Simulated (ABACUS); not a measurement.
Run report: Os, band-structure run

System: Os (P6₃/mmc, 2 atoms in the cell).
Method: Kohn-Sham DFT of a periodic cell, PBE, SG15 ONCV 1.2 PBE, no spin polarisation (ABACUS 3.10.1).

The structure derives from an entry of the Crystallography Open Database. It belongs to a series of runs on one base structure; here: bands on the converged density.

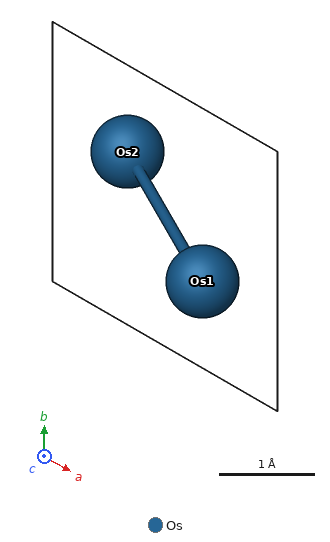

The structure (ball-and-stick view of the cell of the calculation, along the c axis; atoms are numbered from 1 in the order of the input).

## Summary

| quantity | value |
| --- | --- |
| outcome | converged |
| space group (tolerance 0.01 Å) | P6₃/mmc (194) |
| electrons treated | 32 |
| Fermi energy of the self-consistent step | 26.262 eV |
| hardware | 4 threads of Intel Xeon (Emerald Rapids), 16 GiB of memory available, shared host |
| wall time | 0.9 s (CPU time 3.2 s) |
| peak memory | 0.36 GiB |

## Remarks

Points of doubt noted for this run: home made orbitals. Spin–orbit coupling is left out, which matters for Os.

## Input
```
INPUT_PARAMETERS
suffix              Os
calculation         nscf
basis_type          lcao
pseudo_dir          ./
orbital_dir         ./
symmetry            -1
dft_functional      pbe
ecutwfc             100.0
pseudo_rcut         10
nspin               1
nbands              26
ks_solver           genelpa
smearing_method     fd
smearing_sigma      0.00367493
scf_thr             1e-07
scf_nmax            100
mixing_type         broyden
mixing_beta         0.7
init_chg            file
out_band            1
```

## File STRU
```
ATOMIC_SPECIES
Os 190.2300 Os_ONCV_PBE-1.2.upf

NUMERICAL_ORBITAL
Os_confined-atom_7au_3s2p2d1f.orb

LATTICE_CONSTANT
1.8897261246

LATTICE_VECTORS
2.7341000000 0.0000000000 0.0000000000
-1.3670500000 2.3678000565 0.0000000000
0.0000000000 0.0000000000 4.3197000000

ATOMIC_POSITIONS
Cartesian

Os
0.0
2
1.3670500001 0.7892666854 3.2397750000 1 1 1
-0.0000000001 1.5785333711 1.0799250000 1 1 1
```

## File KPT
```
K_POINTS
12
Line
0.00000000 0.00000000 0.00000000 10 // G
0.50000000 0.00000000 0.00000000 10 // M
0.33333333 0.33333333 0.00000000 10 // K
0.00000000 0.00000000 0.00000000 10 // G
0.00000000 0.00000000 0.50000000 10 // A
0.50000000 0.00000000 0.50000000 10 // L
0.33333333 0.33333333 0.50000000 10 // H
0.00000000 0.00000000 0.50000000 1 // A
0.50000000 0.00000000 0.50000000 10 // L
0.50000000 0.00000000 0.00000000 1 // M
0.33333333 0.33333333 0.00000000 10 // K
0.33333333 0.33333333 0.50000000 1 // H
```

Run as:
```bash
OMP_NUM_THREADS=1 mpirun -np 4 abacus > log
```

## Log
```
ABACUS v3.10.1

               Atomic-orbital Based Ab-initio Computation at UStc

 ------------------------------------------------------------------------------------

 READING GENERAL INFORMATION
                           global_out_dir = OUT.Os/
                           global_in_card = INPUT
                               pseudo_dir = ./
                              orbital_dir = ./
                                    DSIZE = 4
                                    GSIZE = 1

 READING UNITCELL INFORMATION
                                    ntype = 1
                  lattice constant (Bohr) = 1.88973
              lattice constant (Angstrom) = 1

 READING ATOM TYPE 1
                               atom label = Os
                      L=0, number of zeta = 3
                      L=1, number of zeta = 2
                      L=2, number of zeta = 2
                      L=3, number of zeta = 1
             number of atom for this type = 2

                        TOTAL ATOM NUMBER = 2
CARTESIAN COORDINATES ( UNIT =       1.889726124600 Bohr ).
    atom                   x                   y                   z     mag                  vx                  vy                  vz
tauc_Os1            1.3670500001        0.7892666854        3.2397750000  0.0000        0.0000000000        0.0000000000        0.0000000000
tauc_Os2           -0.0000000001        1.5785333711        1.0799250000  0.0000        0.0000000000        0.0000000000        0.0000000000

                          Volume (Bohr^3) = 188.716
                             Volume (A^3) = 27.9648

 Lattice vectors: (Cartesian coordinate: in unit of a_0)
              +2.7341                  +0                  +0
             -1.36705             +2.3678                  +0
                   +0                  +0             +4.3197
 Reciprocal vectors: (Cartesian coordinate: in unit of 2 pi/a_0)
            +0.365751           +0.211166                  -0
                   -0           +0.422333                  -0
                   +0                  -0           +0.231498
 The esolver type has been set to : ksdft_lcao

                PAO radial cut off (Bohr) = 10

 Read in pseudopotential file is Os_ONCV_PBE-1.2.upf
                     pseudopotential type = NC
          exchange-correlation functional = PBE
                 nonlocal core correction = 0
                        valence electrons = 16
                                     lmax = 3
                           number of zeta = 0
                     number of projectors = 8
                           L of projector = 0
                           L of projector = 0
                           L of projector = 1
                           L of projector = 1
                           L of projector = 2
                           L of projector = 2
                           L of projector = 3
                           L of projector = 3
     initial pseudo atomic orbital number = 0

 SETUP THE ELECTRONS NUMBER
            electron number of element Os = 16
      total electron number of element Os = 32
            AUTOSET number of electrons:  = 32
                           occupied bands = 16
                                   NLOCAL = 52
                                   NBANDS = 26
                                   NBANDS = 26
                                   NLOCAL = 52

%%%%%%%%%%%%%%%%%%%%%%%%%%%%%%%%%%%%%%%%%%%%%%%%%%%%%%%%%%%%%%%%%%%%%%%%%%%%%%%%%%%%%%%%%%%%%%%%%%%%%%%%%%
 Warning: the number of valence electrons in pseudopotential > 8 for Os: [Xe] 4f14 5d6 6s2
 Pseudopotentials with additional electrons can yield (more) accurate outcomes, but may be less efficient.
 If you're confident that your chosen pseudopotential is appropriate, you can safely ignore this warning.
%%%%%%%%%%%%%%%%%%%%%%%%%%%%%%%%%%%%%%%%%%%%%%%%%%%%%%%%%%%%%%%%%%%%%%%%%%%%%%%%%%%%%%%%%%%%%%%%%%%%%%%%%%

 SETUP THE PLANE WAVE BASIS
 energy cutoff for charge/potential (unit:Ry) = 400
            fft grid for charge/potential = [ 36, 36, 54 ]
                        fft grid division = [ 4, 4, 2 ]
        big fft grid for charge/potential = [ 9, 9, 27 ]
                                     nbxx = 567
                                     nrxx = 18144

 SETUP PLANE WAVES FOR CHARGE/POTENTIAL
                    number of plane waves = 25563
                         number of sticks = 745

 PARALLEL PW FOR CHARGE/POTENTIAL
     PROC   COLUMNS(POT)             PW
        1            186           6390
        2            186           6390
        3            186           6390
        4            187           6393
 --------------- sum -------------------
        4            745          25563
                            number of |g| = 1136
                                  max |g| = 36.1754
                                  min |g| = 0.535095

----------- Double Check Mixing Parameters Begin ------------
mixing_type: broyden
mixing_beta: 0.7
mixing_gg0: 1
mixing_gg0_min: 0.1
mixing_ndim: 8
----------- Double Check Mixing Parameters End ------------

 SETUP K-POINTS
                                    nspin = 1
                                   nkstot = 93
K-POINTS DIRECT COORDINATES
 KPOINTS    DIRECT_X    DIRECT_Y    DIRECT_Z  WEIGHT
       1  0.00000000  0.00000000  0.00000000  1.0000
       2  0.05000000  0.00000000  0.00000000  1.0000
       3  0.10000000  0.00000000  0.00000000  1.0000
       4  0.15000000  0.00000000  0.00000000  1.0000
       5  0.20000000  0.00000000  0.00000000  1.0000
       6  0.25000000  0.00000000  0.00000000  1.0000
       7  0.30000000  0.00000000  0.00000000  1.0000
       8  0.35000000  0.00000000  0.00000000  1.0000
       9  0.40000000  0.00000000  0.00000000  1.0000
      10  0.45000000  0.00000000  0.00000000  1.0000
      11  0.50000000  0.00000000  0.00000000  1.0000
      12  0.48333333  0.03333333  0.00000000  1.0000
      13  0.46666667  0.06666667  0.00000000  1.0000
      14  0.45000000  0.10000000  0.00000000  1.0000
      15  0.43333333  0.13333333  0.00000000  1.0000
      16  0.41666666  0.16666666  0.00000000  1.0000
      17  0.40000000  0.20000000  0.00000000  1.0000
      18  0.38333333  0.23333333  0.00000000  1.0000
      19  0.36666666  0.26666666  0.00000000  1.0000
      20  0.35000000  0.30000000  0.00000000  1.0000
      21  0.33333333  0.33333333  0.00000000  1.0000
      22  0.30000000  0.30000000  0.00000000  1.0000
      23  0.26666666  0.26666666  0.00000000  1.0000
      24  0.23333333  0.23333333  0.00000000  1.0000
      25  0.20000000  0.20000000  0.00000000  1.0000
      26  0.16666666  0.16666666  0.00000000  1.0000
      27  0.13333333  0.13333333  0.00000000  1.0000
      28  0.10000000  0.10000000  0.00000000  1.0000
      29  0.06666667  0.06666667  0.00000000  1.0000
      30  0.03333333  0.03333333  0.00000000  1.0000
[... 63 further k points ...]

           k-point number in this process = 93
       minimum distributed K point number = 93

[... K-POINTS CARTESIAN COORDINATES: 93 rows ...]

[... K-POINTS DIRECT COORDINATES: 93 rows ...]

 SETUP PLANE WAVES FOR WAVE FUNCTIONS
     energy cutoff for wavefunc (unit:Ry) = 100
              fft grid for wave functions = [ 36, 36, 54 ]
                    number of plane waves = 4115
                         number of sticks = 211

 PARALLEL PW FOR WAVE FUNCTIONS
     PROC   COLUMNS(POT)             PW
        1             53           1029
        2             53           1031
        3             53           1031
        4             52           1024
 --------------- sum -------------------
        4            211           4115

 SET NONLOCAL PSEUDOPOTENTIAL PROJECTORS
 max number of nonlocal projetors among all species is 8

 -------------------------------------------
 NONSELF-CONSISTENT
 -------------------------------------------

 SETUP SEARCHING RADIUS FOR PROGRAM TO SEARCH ADJACENT ATOMS
                  longest orb rcut (Bohr) = 7
   longest nonlocal projector rcut (Bohr) = 2.64
                     search radius (Bohr) = 19.3
              searching radius is (Bohr)) = 19.3
         searching radius unit is (Bohr)) = 1.89
                         PeriodicBoundary = 1
                        Radius(unit:lat0) = 10.2
                                   glayer = [ 6, 6, 4 ]
                             glayer_minus = [ 5, 5, 3 ]

Find the coordinate range of the input atom(unit:lat0).
                                  min_tau = [ -20.5, -11, -11.9 ]
                                  max_tau = [ 21.9, 13.4, 16.2 ]
                                BoxNumber = [ 11, 11, 7 ]

 SETUP EXTENDED REAL SPACE GRID FOR GRID INTEGRATION
                          real space grid = [ 36, 36, 54 ]
                 big cell numbers in grid = [ 9, 9, 27 ]
             meshcell numbers in big cell = [ 4, 4, 2 ]
                        extended fft grid = [ 15, 15, 24 ]
                dimension of extened grid = [ 40, 40, 76 ]
                            UnitCellTotal = 75
              Atom number in sub-FFT-grid = 2
    Local orbitals number in sub-FFT-grid = 52
                                ParaV.nnr = 76726
                                 init_chg = file
 try to read charge from file
 Read in the charge density: OUT.Os//Os-CHARGE-DENSITY.restart

 LCAO ALGORITHM --------------- ION=   1  ELEC=   1--------------------------------
[... levels at 93 k points of this process ...]

 Density error is 0.00000000000
----------------------------------------------------------
     Energy           Rydberg                 eV
----------------------------------------------------------
 E_KohnSham     -368.1118894480      -5008.4191980395
 E_KS(sigma->0) -368.1116050567      -5008.4153286972
 E_Harris       -368.1118894480      -5008.4191980395
 E_band         -9.1946484093        -125.0996094728
 E_one_elec     -50.9564422072       -693.2979638257
 E_Hartree      45.8226491000        623.4491252146
 E_xc           -38.2178668199       -519.9807541564
 E_Ewald        -324.7596607383      -4418.5818665874
 E_entropy(-TS) -0.0005687826        -0.0077386846
 E_descf        0.0000000000         0.0000000000
 E_exx          0.0000000000         0.0000000000
 E_Fermi        1.9277710633         26.2286709008
----------------------------------------------------------

 charge density convergence is achieved
 final etot is -5008.4191980 eV
 EFERMI = 26.228670901 eV

 STATE ENERGY(eV) AND OCCUPATIONS    NSPIN == 1
 1/93 kpoint (Cartesian) = 0.0000 0.0000 0.0000 (807 pws)
       1       -60.5311      0.0215054
       2       -60.4154      0.0215054
       3       -20.4865      0.0215054
       4       -19.5407      0.0215054
       5       -19.5407      0.0215054
       6       -19.3627      0.0215054
       7       -19.3627      0.0215054
       8       -19.3200      0.0215054
       9        15.2468      0.0215054
      10        18.3873      0.0215054
      11        23.1628      0.0215054
      12        23.1628      0.0215054
      13        23.4235      0.0215054
      14        24.0160      0.0215054
      15        24.0160      0.0215054
      16        24.6451      0.0215054
      17        24.6451      0.0215054
      18        26.2185      0.0118382
      19        27.8963    7.04239e-17
      20        27.8963    7.04239e-17
      21        35.2385    1.18655e-80
      22        39.7091        0.00000
      23        42.0218        0.00000
      24        43.2431        0.00000
      25        48.0315        0.00000
      26        48.0315        0.00000

 2/93 kpoint (Cartesian) = 0.018288 0.010558 0.0000 (805 pws)
       1       -60.5291      0.0215054
       2       -60.4146      0.0215054
       3       -20.4780      0.0215054
       4       -19.5591      0.0215054
       5       -19.5470      0.0215054
       6       -19.3820      0.0215054
       7       -19.3652      0.0215054
       8       -19.3242      0.0215054
       9        15.3499      0.0215054
      10        18.4786      0.0215054
      11        22.9126      0.0215054
      12        23.2508      0.0215054
      13        23.6426      0.0215054
      14        23.9494      0.0215054
      15        24.0959      0.0215054
      16        24.5238      0.0215054
      17        24.5712      0.0215054
      18        25.6980      0.0215048
      19        27.9493    2.44187e-17
      20        28.5631    1.13837e-22
      21        35.2328    1.32891e-80
      22        39.9175        0.00000
      23        42.1473        0.00000
      24        43.4157        0.00000
      25        47.5342        0.00000
      26        47.6235        0.00000

 3/93 kpoint (Cartesian) = 0.036575 0.021117 0.0000 (810 pws)
       1       -60.5231      0.0215054
       2       -60.4124      0.0215054
       3       -20.4527      0.0215054
       4       -19.6124      0.0215054
       5       -19.5649      0.0215054
       6       -19.4378      0.0215054
       7       -19.3728      0.0215054
       8       -19.3366      0.0215054
       9        15.6521      0.0215054
      10        18.7380      0.0215054
      11        22.5310      0.0215054
      12        23.5126      0.0215054
      13        23.7442      0.0215054
      14        23.9865      0.0215054
      15        24.0415      0.0215054
      16        24.3349      0.0215054
      17        24.3714      0.0215054
      18        25.0726      0.0215054
      19        28.0875    1.53681e-18
      20        29.7528    5.28103e-33
      21        35.1998    2.56991e-80
      22        40.5046        0.00000
      23        42.5070        0.00000
      24        43.9257        0.00000
      25        46.2356        0.00000
      26        46.3705        0.00000

 4/93 kpoint (Cartesian) = 0.054863 0.031675 0.0000 (814 pws)
       1       -60.5137      0.0215054
       2       -60.4091      0.0215054
       3       -20.4117      0.0215054
       4       -19.6954      0.0215054
       5       -19.5923      0.0215054
       6       -19.5233      0.0215054
       7       -19.3852      0.0215054
       8       -19.3573      0.0215054
       9        16.1313      0.0215054
      10        19.1144      0.0215054
      11        22.1455      0.0215054
      12        23.2317      0.0215054
      13        23.5007      0.0215054
      14        23.9407      0.0215054
      15        24.0935      0.0215054
      16        24.3679      0.0215054
      17        24.7282      0.0215054
      18        24.7294      0.0215054
      19        28.2676    4.19180e-20
      20        31.0589    2.38571e-44
      21        35.1093    1.57161e-79
      22        41.2897        0.00000
      23        42.9175        0.00000
      24        44.5671        0.00000
      25        44.9278        0.00000
      26        45.2521        0.00000

 5/93 kpoint (Cartesian) = 0.073150 0.042233 0.0000 (816 pws)
       1       -60.5016      0.0215054
       2       -60.4052      0.0215054
       3       -20.3573      0.0215054
       4       -19.7999      0.0215054
       5       -19.6290      0.0215054
       6       -19.6259      0.0215054
       7       -19.4016      0.0215054
       8       -19.3863      0.0215054
       9        16.7456      0.0215054
      10        19.4912      0.0215054
      11        21.8628      0.0215054
      12        22.3839      0.0215054
      13        23.2723      0.0215054
      14        23.7846      0.0215054
      15        24.4743      0.0215054
      16        24.5215      0.0215054
      17        24.8492      0.0215054
      18        25.2618      0.0215054
      19        28.4505    1.08071e-21
      20        32.3994    5.41798e-56
      21        34.9499    3.80702e-78
      22        41.4513        0.00000
      23        42.6354        0.00000
      24        44.0430        0.00000
      25        44.3456        0.00000
      26        44.7172        0.00000

 6/93 kpoint (Cartesian) = 0.091438 0.052792 0.0000 (818 pws)
       1       -60.4877      0.0215054
       2       -60.4014      0.0215054
       3       -20.2920      0.0215054
       4       -19.9157      0.0215054
       5       -19.7434      0.0215054
       6       -19.6623      0.0215054
       7       -19.4231      0.0215054
       8       -19.4203      0.0215054
       9        17.4269      0.0215054
      10        19.6784      0.0215054
      11        21.6124      0.0215054
      12        21.8238      0.0215054
      13        23.1742      0.0215054
      14        23.4801      0.0215054
      15        24.2440      0.0215054
      16        25.2309      0.0215054
      17        25.4591      0.0215054
      18        25.9091      0.0214694
      19        28.6121    4.26943e-23
      20        33.7290    1.53278e-67
      21        34.7482    2.15249e-76
      22        40.1905        0.00000
      23        41.7716        0.00000
      24        42.6457        0.00000
      25        45.3003        0.00000
      26        45.3202        0.00000

[... levels at 87 further k points ...]

 --------------------------------------------
 !FINAL_ETOT_IS -5008.419198039496 eV
 --------------------------------------------

 Output bands in file: OUT.Os/BANDS_1.dat
```

## Standard output
```
ABACUS v3.10.14,Local thread limit: 32

               Atomic-orbital Based Ab-initio Computation at UStc

%%%%%%%%%%%%%%%%%%%%%%%%%%%%%%%%%%%%%%%%%%%%%%%%%%%%%%%%%%%%%%%%%%%%%%%%%%%%%%%%%%%%%%%%%%%%%%%%%%%%%%%%%
 Warning: the number of valence electrons in pseudopotential > 8 for Os: [Xe] 4f14 5d6 6s2
 Pseudopotentials with additional electrons can yield (more) accurate outcomes, but may be less efficient.
 If you're confident that your chosen pseudopotential is appropriate, you can safely ignore this warning.
%%%%%%%%%%%%%%%%%%%%%%%%%%%%%%%%%%%%%%%%%%%%%%%%%%%%%%%%%%%%%%%%%%%%%%%%%%%%%%%%%%%%%%%%%%%%%%%%%%%%%%%%%

 UNIFORM GRID DIM        : 36 * 36 * 54
 UNIFORM GRID DIM(BIG)   : 9 * 9 * 27
 ---------------------------------------------------------
 ---------------------------------------------------------
 SPIN    KPOINTS         PROCESSORS  THREADS     NBASE
 1       93              4           4           52
 ---------------------------------------------------------
 Use Systematically Improvable Atomic bases
 ---------------------------------------------------------
 ELEMENT ORBITALS        NBASE       NATOM       XC
 Os      3s2p2d1f-7au    26          2
 ---------------------------------------------------------
 Initial plane wave basis and FFT box
 ---------------------------------------------------------
 -------------------------------------------
 NONSELF-CONSISTENT :
 -------------------------------------------
 START CHARGE      : file
 ITER       ETOT/eV          EDIFF/eV         DRHO     TIME/s
 GE1     -5.00841920e+03   0.00000000e+00   0.0000e+00   0.52
```
